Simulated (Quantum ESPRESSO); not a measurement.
Geometry relaxation of WSi₂ (part 1 of 2)

- system: WSi₂ (I4/mmm, 3 atoms in the cell)
- method: Kohn-Sham DFT of a periodic cell, PBEsol, GBRV 1.5 PBEsol, no spin polarisation (Quantum ESPRESSO 7.5)

The structure derives from an entry of the Crystallography Open Database.

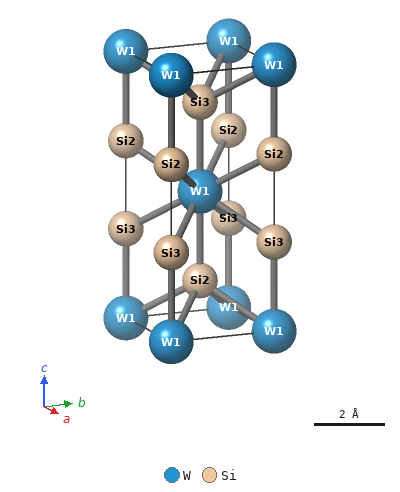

Figure 1. The input geometry (ball-and-stick view of the cell 2 times as large as that of the calculation, set on its symmetry axes, seen slightly off an axis; atoms are numbered from 1 in the order of the input). An atom can appear more than once, as a periodic image.

## Results in brief

| quantity | value |
| --- | --- |
| outcome | converged |
| space group (tolerance 0.01 Å) | I4/mmm (139) |
| electrons treated | 22 |
| free energy | −2425.4170 eV |
| Fermi energy | 16.567 eV |
| gap on the k-point mesh | none (metallic) |
| pressure | −1.94 GPa |
| final volume | 40.44 Å³ |
| largest force (length of the vector) at the end | 0.006 eV/Å |
| final cell | a = 4.527 Å, b = 4.527 Å, c = 4.527 Å, α = 138.42°, β = 138.42°, γ = 60.27° |
| hardware | 2 threads of Intel Xeon @ 2.70GHz, 189 GiB of memory available, shared host |
| wall time | 60 s (CPU time 2 min) |
| peak memory | 0.46 GiB |

## Remarks

Notes on the run: negative rho. Points of doubt noted for this run: coarse mesh. Spin–orbit coupling is left out, which matters for W.

## The input
```
&CONTROL
  calculation = 'relax'
  prefix = 'pwscf'
  outdir = './tmp'
  pseudo_dir = './pseudo'
  tprnfor = .true.
  tstress = .true.
  disk_io = 'low'
  nstep = 40
  forc_conv_thr = 0.0004
  etot_conv_thr = 1d-05
/
&SYSTEM
  ibrav = 0
  nat = 3
  ntyp = 2
  ecutwfc = 56
  ecutrho = 448
  nbnd = 18
  occupations = 'smearing'
  smearing = 'fd'
  degauss = 0.00367493
/
&ELECTRONS
  conv_thr = 6d-10
  electron_maxstep = 120
  mixing_beta = 0.5
/
&IONS
  ion_dynamics = 'bfgs'
/
ATOMIC_SPECIES
W    183.8400 w_pbesol_v1.2.uspp.F.UPF
Si    28.0850 si_pbesol_v1.uspp.F.UPF
CELL_PARAMETERS bohr
  -3.0366009097    3.0366009097    7.3981832916
   3.0366009097   -3.0366009097    7.3981832916
   3.0366009097    3.0366009097   -7.3981832916
ATOMIC_POSITIONS bohr
W      0.0000000000    0.0000000000    0.0000000000
Si     0.0000000000    0.0000000000    9.8440226878
Si     0.0000000000    0.0000000000    4.9523438954
K_POINTS automatic
7 7 7 0 0 0
```

Run as:
```bash
OMP_NUM_THREADS=1 mpirun -n 2 pw.x -nk 2 -in pw.in > pw.out
```

## The program's output
```
This program is part of the open-source Quantum ESPRESSO suite
     for quantum simulation of materials; please cite
         "P. Giannozzi et al., J. Phys.:Condens. Matter 21 395502 (2009);
         "P. Giannozzi et al., J. Phys.:Condens. Matter 29 465901 (2017);
         "P. Giannozzi et al., J. Chem. Phys. 152 154105 (2020);
          URL
     in publications or presentations arising from this work. More details at

     Message from routine setup:
     using ibrav=0 with symmetry is DISCOURAGED, use correct ibrav instead

     K-points division:     npool     =       2
     Subspace diagonalization in iterative solution of the eigenvalue problem:
     a serial algorithm will be used

     G-vector sticks info
     --------------------
     sticks:   dense  smooth     PW     G-vecs:    dense   smooth      PW
     Sum        2257    1135    361                43681    15471    2751

     Using Slab Decomposition

     bravais-lattice index     =            0
     lattice parameter (alat)  =       8.5542  a.u.
     unit-cell volume          =     272.8730 (a.u.)^3
     number of atoms/cell      =            3
     number of atomic types    =            2
     number of electrons       =        22.00
     number of Kohn-Sham states=           18
     kinetic-energy cutoff     =      56.0000  Ry
     charge density cutoff     =     448.0000  Ry
     scf convergence threshold =      6.0E-10
     mixing beta               =       0.5000
     number of iterations used =            8  plain     mixing
     energy convergence thresh.=      1.0E-05
     force convergence thresh. =      4.0E-04
     Exchange-correlation= SLA  PW   PSX  PSC
                           (   1   4  10   8   0   0   0)
     nstep                     =           40

     celldm(1)=   8.554239  celldm(2)=   0.000000  celldm(3)=   0.000000
     celldm(4)=   0.000000  celldm(5)=   0.000000  celldm(6)=   0.000000

     crystal axes: (cart. coord. in units of alat)
               a(1) = (  -0.354982   0.354982   0.864856 )
               a(2) = (   0.354982  -0.354982   0.864856 )
               a(3) = (   0.354982   0.354982  -0.864856 )

     reciprocal axes: (cart. coord. in units 2 pi/alat)
               b(1) = (  0.000000  1.408522  0.578131 )
               b(2) = (  1.408522  0.000000  0.578131 )
               b(3) = (  1.408522  1.408522  0.000000 )

     PseudoPot. # 1 for W  read from file:
     w_pbesol_v1.2.uspp.F.UPF
     Pseudo is Ultrasoft + core correction, Zval = 14.0
     Generated by new atomic code, or converted to UPF format
     Using radial grid of  923 points,  8 beta functions with:
                l(1) =   0
                l(2) =   0
                l(3) =   0
                l(4) =   1
                l(5) =   1
                l(6) =   2
                l(7) =   2
                l(8) =   3
     Q(r) pseudized with  6 coefficients,  rinner =    1.350   1.350   1.350
                                                       1.350   1.350   1.350
                                                       1.350

     PseudoPot. # 2 for Si read from file:
     si_pbesol_v1.uspp.F.UPF
     Pseudo is Ultrasoft + core correction, Zval =  4.0
     Generated by new atomic code, or converted to UPF format
     Using radial grid of  899 points,  6 beta functions with:
                l(1) =   0
                l(2) =   0
                l(3) =   1
                l(4) =   1
                l(5) =   2
                l(6) =   2
     Q(r) pseudized with  8 coefficients,  rinner =    0.900   0.900   0.900
                                                       0.900   0.900

     atomic species   valence    mass     pseudopotential
     W                14.00   183.84000     W ( 1.00)
     Si                4.00    28.08500     Si( 1.00)

     16 Sym. Ops., with inversion, found

   Cartesian axes

     site n.     atom                  positions (alat units)
         1        W      tau(   1) = (   0.0000000   0.0000000   0.0000000  )
         2        Si     tau(   2) = (   0.0000000   0.0000000   1.1507771  )
         3        Si     tau(   3) = (   0.0000000   0.0000000   0.5789345  )

     number of k points=    40  Fermi-Dirac smearing, width (Ry)=  0.0037
                       cart. coord. in units 2pi/alat
        k(    1) = (   0.0000000   0.0000000   0.0000000), wk =   0.0058309
        k(    2) = (   0.2012174   0.2012174   0.0000000), wk =   0.0233236
        k(    3) = (   0.4024349   0.4024349   0.0000000), wk =   0.0233236
        k(    4) = (   0.6036523   0.6036523   0.0000000), wk =   0.0233236
        k(    5) = (   0.2012174   0.0000000   0.0825902), wk =   0.0466472
        k(    6) = (   0.4024349   0.2012174   0.0825902), wk =   0.0932945
        k(    7) = (   0.6036523   0.4024349   0.0825902), wk =   0.0932945
        k(    8) = (   0.8048698   0.6036523   0.0825902), wk =   0.0466472
        k(    9) = (   0.4024349   0.0000000   0.1651803), wk =   0.0466472
        k(   10) = (   0.6036523   0.2012174   0.1651803), wk =   0.0932945
        k(   11) = (   0.8048698   0.4024349   0.1651803), wk =   0.0932945
        k(   12) = (   0.2012174  -0.2012174   0.1651803), wk =   0.0466472
        k(   13) = (   0.6036523   0.0000000   0.2477705), wk =   0.0466472
        k(   14) = (   0.8048698   0.2012174   0.2477705), wk =   0.0932945
        k(   15) = (   1.0060872   0.4024349   0.2477705), wk =   0.0466472
        k(   16) = (   0.2012174  -0.4024349   0.2477705), wk =   0.0932945
        k(   17) = (   0.4024349   0.4024349   0.1651803), wk =   0.0466472
        k(   18) = (   0.6036523   0.6036523   0.1651803), wk =   0.0466472
        k(   19) = (  -0.0000000  -0.0000000   0.1651803), wk =   0.0116618
        k(   20) = (   0.6036523   0.4024349   0.2477705), wk =   0.0932945
        k(   21) = (   0.8048698   0.6036523   0.2477705), wk =   0.0466472
        k(   22) = (   0.0000000  -0.2012174   0.2477705), wk =   0.0466472
        k(   23) = (  -0.0000000  -0.4024349   0.3303606), wk =   0.0466472
        k(   24) = (   0.2012174  -0.2012174   0.3303606), wk =   0.0466472
        k(   25) = (  -0.0000000   0.8048698  -0.1651803), wk =   0.0466472
        k(   26) = (  -1.2073047  -0.4024349  -0.1651803), wk =   0.0932945
        k(   27) = (  -0.0000000   0.6036523  -0.0825902), wk =   0.0466472
        k(   28) = (   0.2012174   0.8048698  -0.0825902), wk =   0.0932945
        k(   29) = (  -1.0060872  -0.4024349  -0.0825902), wk =   0.0466472
        k(   30) = (  -0.0000000   0.4024349  -0.0000000), wk =   0.0233236
        k(   31) = (   0.2012174   0.6036523  -0.0000000), wk =   0.0466472
        k(   32) = (   0.4024349   0.8048698  -0.0000000), wk =   0.0466472
        k(   33) = (   0.0000000   0.0000000   0.3303606), wk =   0.0116618
        k(   34) = (  -0.0000000  -0.2012174   0.4129508), wk =   0.0466472
        k(   35) = (  -0.0000000   1.0060872  -0.0825902), wk =   0.0466472
        k(   36) = (  -1.2073047  -0.2012174  -0.0825902), wk =   0.0466472
        k(   37) = (   0.0000000   0.8048698  -0.0000000), wk =   0.0233236
        k(   38) = (   0.2012174   1.0060872  -0.0000000), wk =   0.0466472
        k(   39) = (  -0.0000000  -0.0000000   0.4955409), wk =   0.0116618
        k(   40) = (  -0.0000000   1.2073047  -0.0000000), wk =   0.0233236

     Dense  grid:    43681 G-vectors     FFT dimensions: (  60,  60,  60)

     Smooth grid:    15471 G-vectors     FFT dimensions: (  45,  45,  45)

     Initial potential from superposition of free atoms

     starting charge      21.8984, renormalised to      22.0000

     negative rho (up, down):  6.139E-02 0.000E+00
     Starting wfcs are   21 randomized atomic wfcs

     Self-consistent Calculation

     iteration #  1     ecut=    56.00 Ry     beta= 0.50
     Davidson diagonalization with overlap
     ethr =  1.00E-02,  avg # of iterations =  4.5

     Threshold (ethr) on eigenvalues was too large:
     Diagonalizing with lowered threshold

     Davidson diagonalization with overlap
     ethr =  2.04E-04,  avg # of iterations =  2.6

     negative rho (up, down):  6.398E-02 0.000E+00

     total energy              =    -178.26167490 Ry
     estimated scf accuracy    <       0.04668724 Ry

     iteration #  2     ecut=    56.00 Ry     beta= 0.50
     Davidson diagonalization with overlap
     ethr =  2.12E-04,  avg # of iterations =  1.9

     negative rho (up, down):  6.586E-02 0.000E+00

     total energy              =    -178.26299248 Ry
     estimated scf accuracy    <       0.01008406 Ry

     iteration #  3     ecut=    56.00 Ry     beta= 0.50
     Davidson diagonalization with overlap
     ethr =  4.58E-05,  avg # of iterations =  2.0

     negative rho (up, down):  6.680E-02 0.000E+00

     total energy              =    -178.26416492 Ry
     estimated scf accuracy    <       0.00427893 Ry

     iteration #  4     ecut=    56.00 Ry     beta= 0.50
     Davidson diagonalization with overlap
     ethr =  1.94E-05,  avg # of iterations =  1.8

     negative rho (up, down):  6.712E-02 0.000E+00

     total energy              =    -178.26483233 Ry
     estimated scf accuracy    <       0.00007897 Ry

     iteration #  5     ecut=    56.00 Ry     beta= 0.50
     Davidson diagonalization with overlap
     ethr =  3.59E-07,  avg # of iterations =  4.2

     negative rho (up, down):  6.699E-02 0.000E+00

     total energy              =    -178.26485956 Ry
     estimated scf accuracy    <       0.00000683 Ry

     iteration #  6     ecut=    56.00 Ry     beta= 0.50
     Davidson diagonalization with overlap
     ethr =  3.11E-08,  avg # of iterations =  2.2

     negative rho (up, down):  6.696E-02 0.000E+00

     total energy              =    -178.26486040 Ry
     estimated scf accuracy    <       0.00000015 Ry

     iteration #  7     ecut=    56.00 Ry     beta= 0.50
     Davidson diagonalization with overlap
     ethr =  7.04E-10,  avg # of iterations =  3.5

     negative rho (up, down):  6.695E-02 0.000E+00

     total energy              =    -178.26486045 Ry
     estimated scf accuracy    <          7.2E-09 Ry

     iteration #  8     ecut=    56.00 Ry     beta= 0.50
     Davidson diagonalization with overlap
     ethr =  3.29E-11,  avg # of iterations =  2.3

     negative rho (up, down):  6.694E-02 0.000E+00

     End of self-consistent calculation

          k = 0.0000 0.0000 0.0000 (  1905 PWs)   bands (ev):

   -57.1974 -21.4591 -21.4270 -21.4270   2.5587   9.7717  12.9113  13.2834
    13.7909  13.7909  17.2483  19.3882  19.5511  19.7183  19.7183  21.2393
    22.3339  22.3339

          k = 0.2012 0.2012 0.0000 (  1932 PWs)   bands (ev):

   -57.1945 -21.4666 -21.4623 -21.4513   3.2092  10.3277  11.7584  12.4793
    13.4443  14.8696  14.9381  19.0280  20.1285  20.1749  20.7496  20.9618
    23.3441  23.6604

          k = 0.4024 0.4024 0.0000 (  1930 PWs)   bands (ev):

   -57.1882 -21.5485 -21.5412 -21.4345   4.9540  10.5912  10.7282  11.0736
    13.4310  13.9975  14.4469  19.0267  20.0170  20.3780  20.8399  21.0214
    21.8281  24.0798

          k = 0.6037 0.6037 0.0000 (  1944 PWs)   bands (ev):

   -57.1831 -21.6073 -21.6037 -21.4216   6.8146   9.7553  10.1201  11.1085
    12.5471  13.5402  14.7308  18.9348  19.6147  19.7486  20.5787  20.8448
    21.9147  25.0176

          k = 0.2012 0.0000 0.0826 (  1928 PWs)   bands (ev):

   -57.1959 -21.4688 -21.4559 -21.4232   2.9458   9.7784  11.9884  13.2379
    14.0455  14.0985  16.1369  18.4095  18.9706  20.5410  20.9065  21.5461
    22.5053  23.5170

          k = 0.4024 0.2012 0.0826 (  1921 PWs)   bands (ev):

   -57.1913 -21.5563 -21.4550 -21.4435   4.1846   9.8738  11.0623  12.6308
    13.1292  14.2330  14.7324  19.0068  19.3363  20.5130  20.9642  22.3883
    22.6993  24.0578

          k = 0.6037 0.4024 0.0826 (  1930 PWs)   bands (ev):

   -57.1856 -21.6159 -21.5357 -21.4287   6.1991   8.9410  10.1990  12.2623
    13.4546  13.7123  14.2442  18.4848  19.1281  19.6654  21.0352  21.6748
    22.8163  24.5817

          k = 0.8049 0.6037 0.0826 (  1944 PWs)   bands (ev):

   -57.1831 -21.6062 -21.6050 -21.4224   7.2121   8.7183  10.6398  11.3959
    12.5719  13.5602  14.3854  18.2302  18.9434  20.1220  21.0887  21.6993
    23.0641  23.7665

          k = 0.4024 0.0000 0.1652 (  1934 PWs)   bands (ev):

   -57.1927 -21.5614 -21.4489 -21.4147   4.0516   9.2460  11.1020  12.5503
    14.1728  14.4192  15.2228  17.9728  18.9411  20.8144  21.2487  22.2355
    23.8794  25.4141

          k = 0.6037 0.2012 0.1652 (  1934 PWs)   bands (ev):

   -57.1887 -21.6288 -21.4475 -21.4383   5.7361   8.0595  10.9861  11.8581
    13.8061  14.2367  14.7975  18.6951  19.2486  20.2535  21.2144  21.4517
    23.9538  25.3976

          k = 0.8049 0.4024 0.1652 (  1929 PWs)   bands (ev):

   -57.1856 -21.6160 -21.5358 -21.4305   7.0310   7.7898  10.3140  12.3790
    13.1467  14.1503  14.4622  17.2011  18.5972  20.1661  21.2869  22.5917
    24.1781  25.2028

          k = 0.2012-0.2012 0.1652 (  1928 PWs)   bands (ev):

   -57.1945 -21.4669 -21.4626 -21.4537   3.4302   9.3531  12.4137  12.7507
    13.6649  14.1245  15.3243  18.7446  19.2982  20.1292  21.2427  22.0100
    23.2140  23.8395

          k = 0.6037 0.0000 0.2478 (  1944 PWs)   bands (ev):

   -57.1901 -21.6346 -21.4433 -21.4079   5.7116   7.6393  10.9260  11.8385
    13.9202  13.9218  15.9883  19.0105  19.6937  20.0975  21.1739  21.8936
    23.4433  23.6799

          k = 0.8049 0.2012 0.2478 (  1936 PWs)   bands (ev):

   -57.1887 -21.6289 -21.4476 -21.4398   6.2166   7.5726  10.5080  12.1065
    13.7854  14.1644  15.4502  17.9712  19.1438  20.1830  21.3917  22.0841
    23.9309  25.1787

          k = 1.0061 0.4024 0.2478 (  1936 PWs)   bands (ev):

   -57.1881 -21.5478 -21.5424 -21.4385   5.6756   8.5363  11.0531  11.9214
    13.6377  14.1027  14.4115  17.9405  18.1910  20.6046  22.0093  22.7494
    23.1975  24.9520

          k = 0.2012-0.4024 0.2478 (  1926 PWs)   bands (ev):

   -57.1913 -21.5566 -21.4553 -21.4466   4.5836   8.8926  11.0660  12.7781
    13.7039  14.1120  14.7206  18.6207  19.1242  20.4244  21.2871  22.2558
    23.5305  24.8908

          k = 0.4024 0.4024 0.1652 (  1918 PWs)   bands (ev):

   -57.1881 -21.5483 -21.5415 -21.4357   5.1432   9.5422  10.8240  12.3281
    13.2235  13.9300  14.0217  19.0969  19.3571  20.1853  21.0676  21.7512
    22.0912  24.9896

          k = 0.6037 0.6037 0.1652 (  1929 PWs)   bands (ev):

   -57.1831 -21.6069 -21.6042 -21.4218   6.9345   9.4224   9.8945  11.4127
    12.9157  13.8164  14.5408  17.8249  19.2453  19.4754  20.8892  21.4964
    22.9540  24.9041

          k =-0.0000-0.0000 0.1652 (  1929 PWs)   bands (ev):

   -57.1973 -21.4624 -21.4272 -21.4272   2.7908   8.9473  13.1715  13.6333
    13.9784  13.9784  17.2805  18.4156  19.1035  19.1035  19.9784  22.3828
    22.7987  22.7987

          k = 0.6037 0.4024 0.2478 (  1928 PWs)   bands (ev):

   -57.1856 -21.6160 -21.5358 -21.4295   6.5185   8.2860  10.5195  12.5352
    12.8989  14.1120  14.3592  17.3234  19.2352  20.0035  20.5632  22.8877
    23.6426  24.6711

          k = 0.8049 0.6037 0.2478 (  1926 PWs)   bands (ev):

   -57.1831 -21.6059 -21.6053 -21.4221   7.1569   8.8081  10.2596  11.2536
    13.6688  13.9172  14.0502  16.9964  19.1266  19.9434  21.0888  21.3641
    23.5136  25.7436

          k = 0.0000-0.2012 0.2478 (  1936 PWs)   bands (ev):

   -57.1959 -21.4695 -21.4609 -21.4236   3.3926   8.4547  12.4213  13.5599
    14.1783  14.3482  16.2246  17.8562  18.8380  19.5834  20.8888  23.1806
    23.4230  23.4274

          k =-0.0000-0.4024 0.3304 (  1933 PWs)   bands (ev):

   -57.1927 -21.5618 -21.4535 -21.4150   4.6452   8.2487  10.4734  13.4297
    14.0701  14.3510  15.8523  17.8701  19.6561  19.7511  20.5830  23.0307
    23.3693  25.5425

          k = 0.2012-0.2012 0.3304 (  1925 PWs)   bands (ev):

   -57.1945 -21.4675 -21.4633 -21.4593   4.0656   7.9498  12.2925  13.0885
    14.2465  14.2688  15.5296  17.9476  18.7362  20.2192  21.9957  22.0602
    24.1654  24.9250

          k =-0.0000 0.8049-0.1652 (  1935 PWs)   bands (ev):

   -57.1901 -21.6347 -21.4449 -21.4080   6.2993   7.2788   9.6486  12.9938
    13.9004  13.9199  16.2643  18.9320  19.5958  19.6340  21.1095  22.2572
    22.2886  24.4379

          k =-1.2073-0.4024-0.1652 (  1934 PWs)   bands (ev):

   -57.1913 -21.5568 -21.4557 -21.4507   5.3058   7.8679  10.4390  12.9302
    14.0285  14.5064  15.5003  17.7071  18.6923  20.1921  21.3354  22.4633
    24.5100  25.5161

          k =-0.0000 0.6037-0.0826 (  1941 PWs)   bands (ev):

   -57.1901 -21.6345 -21.4420 -21.4078   5.3779   8.0579  10.7581  12.1965
    13.9624  14.0102  15.5770  18.9433  19.5327  20.0062  20.7152  22.6340
    23.2775  24.7890

          k = 0.2012 0.8049-0.0826 (  1932 PWs)   bands (ev):

   -57.1887 -21.6289 -21.4477 -21.4410   6.8187   7.2765   9.4232  13.1589
    13.6286  14.1263  15.6149  18.3289  18.8437  19.5708  20.5267  22.9195
    24.0007  25.3168

          k =-1.0061-0.4024-0.0826 (  1926 PWs)   bands (ev):

   -57.1881 -21.5473 -21.5431 -21.4409   6.3839   7.7280  11.0143  11.2526
    14.0629  14.2144  15.3401  17.4032  17.8555  19.4392  22.5116  23.6020
    24.2007  25.8444
```
